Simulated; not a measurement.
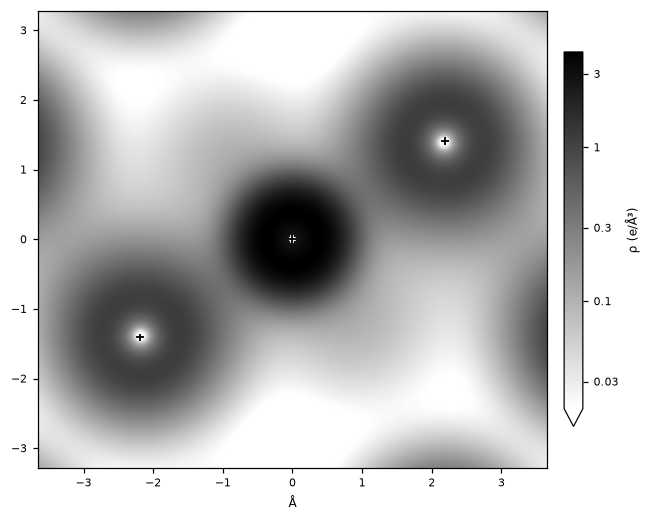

The valence charge density (pseudo) on a plane through atoms (crosses mark nuclei in the plane).

Theory: DFT, PBE, plane waves, PAW.

Candidates:
A. ZrS$_{2}$, a = 6.62 Å, b = 3.67 Å, c = 5.86 Å, α = 90.00°, β = 90.00°, γ = 90.00°. Space group C2/m; a cell that goes back to a database of computed crystals (as listed there, or changed since), not necessarily the ambient phase; started from the database structure prototype, which need not be the ambient phase; changed on purpose from its base cell (uniaxial y strain +4.0%).
B. HfS$_{2}$, a = 3.58 Å, b = 3.63 Å, c = 5.88 Å, α = 90.00°, β = 90.00°, γ = 118.50°. Space group P-1; a cell that goes back to a database of computed crystals (as listed there, or changed since), not necessarily the ambient phase; started from the database structure prototype, which need not be the ambient phase; changed on purpose from its base cell (shear xy strain -3.5%); computed pressure about 2 GPa in this cell.

Question: Which system is this?

Answer: Candidate A: ZrS$_{2}$ on the (010) plane of the conventional cell, which holds Zr and S.

Of two timed runs behind this (PBE single point; inputs of 3 atoms), the shorter took 3.6 s of wall time and the longer 5 s, on 4 threads of Intel Xeon Platinum 8259CL (Skylake/Cascade Lake) or Intel Xeon Platinum 8488C (Sapphire Rapids). The hosts were shared with other jobs. The program was a development build.
